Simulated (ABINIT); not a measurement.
ZrN: phonon calculation (part 1 of 2)

ZrN (Fm-3m, 2 atoms in the cell), computed with Kohn-Sham DFT of a periodic cell, PBE with D3, PseudoDojo NC SR PBE v0.4 stringent, no spin polarisation (ABINIT 10.8.3).

The structure derives from an entry of the Crystallography Open Database.

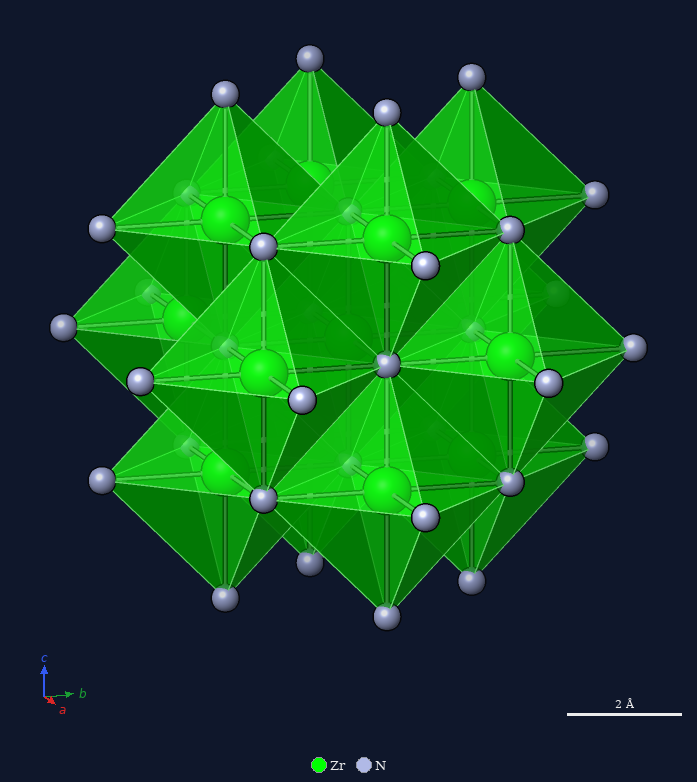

Figure 1. The input geometry (polyhedral view of the cell 4 times as large as that of the calculation, set on its symmetry axes, seen slightly off an axis; polyhedra are completed across the faces of the cell).

### Input file
```
ndtset 2

pp_dirpath "./"
pseudos "Zr.upf, N.upf"

acell 3*1.0 Angstrom
rprim
     0.0000000000     2.2822572700     2.2822572700
     2.2822572700     0.0000000000     2.2822572700
     2.2822572700     2.2822572700     0.0000000000
ntypat 2
znucl 40 7
natom 2
typat 1 2
chkprim 0
chksymtnons 0
tolsym 1.0e-6
xred
            1/2            1/2            1/2
            0.0            0.0            0.0

ecut 1142.878222 eV
ecutsm 0.5

ngkpt 6 6 6
nshiftk 4
shiftk
     0.5000000000     0.5000000000     0.5000000000
     0.5000000000     0.0000000000     0.0000000000
     0.0000000000     0.5000000000     0.0000000000
     0.0000000000     0.0000000000     0.5000000000

ixc 11
vdw_xc 6

nband 17
occopt 3
tsmear 0.00183747

nstep 80
nline 1

prteig 0
prtebands 0
prtwf 0
prtden 0
prtpot 0

kptopt1 1
tolvrs1 1.0e-15
prtwf1 1
tolwfr1 1.0e-14
nbdbuf1 4
nline1 6

rfphon2 1
rfatpol2 1 2
rfdir2 1 1 1
getwfk2 1
kptopt2 2
nqpt2 1
qpt2 0.0 0.0 0.0
tolvrs2 1.0e-7
```

### File mrgddb.in
```
merged_DDB
ZrN
2
runo_DS1_DDB
runo_DS2_DDB
```

### File anaddb.abi
```
ddb_filepath "merged_DDB"
output_file "anaddb.abo"
outdata_prefix "ana"
asr 1
chneut 0
dipdip 0
dieflag 0
enunit 0
eivec 1
nph1l 1
qph1l 0.0 0.0 0.0 1.0
```

Hardware: 1 thread of Arm Neoverse V1, 24 GiB of memory available, shared host.

Run as:
```bash
abinit run.abi > log 2>&1
mrgddb < mrgddb.in > mrgddb.log 2>&1
anaddb anaddb.abi > anaddb.log 2>&1
```

### Output
```
.Version 10.8.3 of ABINIT
 DATASET    1 : space group Fm -3 m (#225); Bravais cF (face-center cubic)
================================================================================
 Values of the parameters that define the memory need for DATASET  1.
     intxc =       0    ionmov =       0      iscf =       7    lmnmax =       6
     lnmax =       6     mgfft =      36  mpssoang =       3    mqgrid =    3001
     natom =       2  nloc_mem =       1    nspden =       1   nspinor =       1
    nsppol =       1      nsym =      48    n1xccc =    2501    ntypat =       2
    occopt =       3   xclevel =       2
       mpw =        2102          nfft =       46656          nkpt =          28
================================================================================
================================================================================

 DATASET    2 : space group Fm -3 m (#225); Bravais cF (face-center cubic)
================================================================================
 Values of the parameters that define the memory need for DATASET  2 (RF).
     intxc =       0      iscf =       7    lmnmax =       6     lnmax =       6
     mgfft =      36  mpssoang =       3    mqgrid =    3001     natom =       2
  nloc_mem =       1    nspden =       1   nspinor =       1    nsppol =       1
      nsym =      48    n1xccc =    2501    ntypat =       2    occopt =       3
   xclevel =       2
      nfft =       46656          nkpt =         432
================================================================================
================================================================================

--------------------------------------------------------------------------------
------------- Echo of variables that govern the present computation ------------
--------------------------------------------------------------------------------
 -outvars: echo values of preprocessed input variables --------
            acell      1.8897261259E+00  1.8897261259E+00  1.8897261259E+00 Bohr
              amu      9.12240000E+01  1.40067400E+01
          chkprim           0
      chksymtnons           0
             ecut      4.20000000E+01 Hartree
           ecutsm      5.00000000E-01 Hartree
           getwfk1          0
           getwfk2          1
              ixc          11
           jdtset        1    2
                       outvar_i_n : Printing only first  50 k-points.
           kptopt1          1
           kptopt2          2
         kptrlatt        6   -6    6     -6    6    6     -6   -6    6
          kptrlen      5.17540943E+01
            natom           2
            nband1         17
            nband2         17
           nbdbuf1          4
           nbdbuf2          2
           ndtset           2
            ngfft          36      36      36
             nkpt1         28
             nkpt2        432
            nline1          6
            nline2          1
             nqpt1          0
             nqpt2          1
            nstep          80
             nsym          48
           ntypat           2
                       prtocc : prtvol=0, do not print more k-points.
           occopt           3
        optdriver1          0
        optdriver2          1
           prtden           0
        prtebands           0
           prteig           0
            prtwf1          1
            prtwf2          0
           rfphon1          0
           rfphon2          1
            rprim      0.0000000000E+00  2.2822572700E+00  2.2822572700E+00
                       2.2822572700E+00  0.0000000000E+00  2.2822572700E+00
                       2.2822572700E+00  2.2822572700E+00  0.0000000000E+00
           shiftk      5.00000000E-01  5.00000000E-01  5.00000000E-01
          spgroup         225
           tolsym      1.00000000E-06
           tolvrs1     1.00000000E-15
           tolvrs2     1.00000000E-07
           tolwfr1     1.00000000E-14
           tolwfr2     0.00000000E+00
           tsmear      1.83747000E-03 Hartree
            typat      1  2
           vdw_xc           6
                       outvars : Printing only first  50 k-points.
           xangst      2.2822572700E+00  2.2822572700E+00  2.2822572700E+00
                       0.0000000000E+00  0.0000000000E+00  0.0000000000E+00
            xcart      4.3128411892E+00  4.3128411892E+00  4.3128411892E+00
                       0.0000000000E+00  0.0000000000E+00  0.0000000000E+00
             xred      5.0000000000E-01  5.0000000000E-01  5.0000000000E-01
                       0.0000000000E+00  0.0000000000E+00  0.0000000000E+00
            znucl       40.00000    7.00000

================================================================================

 chkinp: Checking input parameters for consistency, jdtset=   1.

 chkinp: Checking input parameters for consistency, jdtset=   2.

================================================================================
== DATASET  1 ==================================================================

--- !DatasetInfo
iteration_state: {dtset: 1, }
dimensions: {natom: 2, nkpt: 28, mband: 17, nsppol: 1, nspinor: 1, nspden: 1, mpw: 2102, }
cutoff_energies: {ecut:  42.0, pawecutdg:  -1.0, }
electrons: {nelect:   1.70000000E+01, charge:   0.00000000E+00, occopt:   3.00000000E+00, tsmear:   1.83747000E-03, }
meta: {optdriver: 0, ionmov: 0, optcell: 0, iscf: 7, paral_kgb: 0, }
...

 Exchange-correlation functional for the present dataset will be:
  GGA: Perdew-Burke-Ernzerhof functional - ixc=11
  J.P.Perdew, K.Burke, M.Ernzerhof, PRL 77, 3865 (1996)

 Real(R)+Recip(G) space primitive vectors, cartesian coordinates (Bohr,Bohr^-1):
 R(1)=  0.0000000  4.3128412  4.3128412  G(1)= -0.1159329  0.1159329  0.1159329
 R(2)=  4.3128412  0.0000000  4.3128412  G(2)=  0.1159329 -0.1159329  0.1159329
 R(3)=  4.3128412  4.3128412  0.0000000  G(3)=  0.1159329  0.1159329 -0.1159329
 Unit cell volume ucvol=  1.6044286E+02 bohr^3
 Angles (23,13,12)=  6.00000000E+01  6.00000000E+01  6.00000000E+01 degrees

 getcut: wavevector=  0.0000  0.0000  0.0000  ngfft=  36  36  36
         ecut(hartree)=     42.000   => boxcut(ratio)=   2.02318

--- Pseudopotential description ------------------------------------------------
- pspini: atom type   1  psp file is ./Zr.upf
  40.00000  12.00000  171031                  znucl, zion, pspdat
12 -101130 2 -1 1622                          pspcod,pspxc,lmax,lloc,mmax
     nproj     2     2     2

- pspini: atom type   2  psp file is ./N.upf
   7.00000   5.00000  171031                  znucl, zion, pspdat
12 -101130 1 -1 1058                          pspcod,pspxc,lmax,lloc,mmax
     nproj     2     2     0

   4.08144856E+02                                ecore*ucvol(ha*bohr**3)
--------------------------------------------------------------------------------

================================================================================

--- !BeginCycle
iteration_state: {dtset: 1, }
solver: {iscf: 7, nstep: 80, nline: 6, wfoptalg: 0, }
tolerances: {tolwfr: 1.00E-14, tolvrs: 1.00E-15, }
...

     iter   Etot(hartree)      deltaE(h)  residm     vres2
 ETOT  1  -60.950063018808    -6.095E+01 4.610E-02 8.975E+02
 ETOT  2  -60.733242619094     2.168E-01 1.916E-05 1.966E+03
 ETOT  3  -61.145361936924    -4.121E-01 7.061E-03 9.582E+00
 ETOT  4  -61.147291822169    -1.930E-03 2.152E-05 1.261E-01
 ETOT  5  -61.147301003720    -9.182E-06 1.145E-06 2.508E-02
 ETOT  6  -61.147307519280    -6.516E-06 1.301E-07 7.020E-04
 ETOT  7  -61.147307670913    -1.516E-07 1.835E-09 2.299E-05
 ETOT  8  -61.147307674955    -4.042E-09 6.445E-11 3.583E-07
 ETOT  9  -61.147307675044    -8.848E-11 1.425E-12 8.786E-09
 ETOT 10  -61.147307675045    -1.286E-12 3.579E-14 4.360E-11
 ETOT 11  -61.147307675045    -2.274E-13 9.682E-15 1.570E-12
 ETOT 12  -61.147307675045     4.263E-14 9.671E-15 3.908E-13
 ETOT 13  -61.147307675045     8.527E-14 9.232E-15 2.561E-15
 ETOT 14  -61.147307675045    -4.121E-13 9.177E-15 1.938E-16

 At SCF step   14  max residual=  9.18E-15 < tolwfr=  1.00E-14 AND vres2   =  1.94E-16 < tolvrs=  1.00E-15 =>converged.

 Cartesian components of stress tensor (hartree/bohr^3)
  sigma(1 1)=  9.88402760E-06  sigma(3 2)=  0.00000000E+00
  sigma(2 2)=  9.88402760E-06  sigma(3 1)=  0.00000000E+00
  sigma(3 3)=  9.88402760E-06  sigma(2 1)=  0.00000000E+00

--- !ResultsGS
iteration_state: {dtset: 1, }
comment   : Summary of ground state results
lattice_vectors:
- [  0.0000000,   4.3128412,   4.3128412, ]
- [  4.3128412,   0.0000000,   4.3128412, ]
- [  4.3128412,   4.3128412,   0.0000000, ]
lattice_lengths: [   6.09928,    6.09928,    6.09928, ]
lattice_angles: [ 60.000,  60.000,  60.000, ] # degrees, (23, 13, 12)
lattice_volume:   1.6044286E+02
convergence: {deltae: -4.121E-13, res2:  1.938E-16, residm:  9.177E-15, diffor: null, }
etotal    :  -6.11473077E+01
entropy   :   0.00000000E+00
fermie    :   5.20359386E-01
cartesian_stress_tensor: # hartree/bohr^3
- [  9.88402760E-06,   0.00000000E+00,   0.00000000E+00, ]
- [  0.00000000E+00,   9.88402760E-06,   0.00000000E+00, ]
- [  0.00000000E+00,   0.00000000E+00,   9.88402760E-06, ]
pressure_GPa:  -2.9080E-01
xred      :
- [  5.0000E-01,   5.0000E-01,   5.0000E-01, Zr]
- [  0.0000E+00,   0.0000E+00,   0.0000E+00,  N]
cartesian_forces: # hartree/bohr
- [ -0.00000000E+00,  -0.00000000E+00,  -0.00000000E+00, ]
- [ -0.00000000E+00,  -0.00000000E+00,  -0.00000000E+00, ]
force_length_stats: {min:   0.00000000E+00, max:   0.00000000E+00, mean:   0.00000000E+00, }
...

 Integrated electronic density in atomic spheres:
 ------------------------------------------------
 Atom  Sphere_radius  Integrated_density
    1        2.00000          8.44444836
    2        2.00000          5.22989022
================================================================================

 ----iterations are completed or convergence reached----

 Mean square residual over all n,k,spin=   27.528E-16; max=  91.768E-16
 reduced coordinates (array xred) for    2 atoms
       0.500000000000      0.500000000000      0.500000000000
       0.000000000000      0.000000000000      0.000000000000
 rms dE/dt=  0.0000E+00; max dE/dt=  0.0000E+00; dE/dt below (all hartree)
    1       0.000000000000      0.000000000000      0.000000000000
    2       0.000000000000      0.000000000000      0.000000000000

 cartesian coordinates (angstrom) at end:
    1      2.28225727000000     2.28225727000000     2.28225727000000
    2      0.00000000000000     0.00000000000000     0.00000000000000

 cartesian forces (hartree/bohr) at end:
    1     -0.00000000000000    -0.00000000000000    -0.00000000000000
    2     -0.00000000000000    -0.00000000000000    -0.00000000000000
 frms,max,avg= 0.0000000E+00 0.0000000E+00   0.000E+00  0.000E+00  0.000E+00 h/b

 cartesian forces (eV/Angstrom) at end:
    1     -0.00000000000000    -0.00000000000000    -0.00000000000000
    2     -0.00000000000000    -0.00000000000000    -0.00000000000000
 frms,max,avg= 0.0000000E+00 0.0000000E+00   0.000E+00  0.000E+00  0.000E+00 e/A
 length scales=  1.889726125908  1.889726125908  1.889726125908 bohr
              =  1.000000000000  1.000000000000  1.000000000000 angstroms
 Fermi (or HOMO) energy (hartree) =   0.52036   Average Vxc (hartree)=  -0.47167
 Eigenvalues (hartree) for nkpt=  28  k points:
 kpt#   1, nband= 17, wtk=  0.02778, kpt= -0.0833 -0.1667  0.0000 (reduced coord)
  -1.30654   -0.49471   -0.48695   -0.48629   -0.06921    0.34248    0.38433    0.38883
   0.48687    0.54006    0.54086    0.59988    0.62750    0.69344    0.91395    1.21579
   1.22727
      occupation numbers for kpt#   1
   2.00000    2.00000    2.00000    2.00000    2.00000    2.00000    2.00000    2.00000
   2.00000    0.00004    0.00003    0.00000    0.00000    0.00000    0.00000    0.00000
   0.00000
 prteigrs : prtvol=0 or 1, do not print more k-points.
```
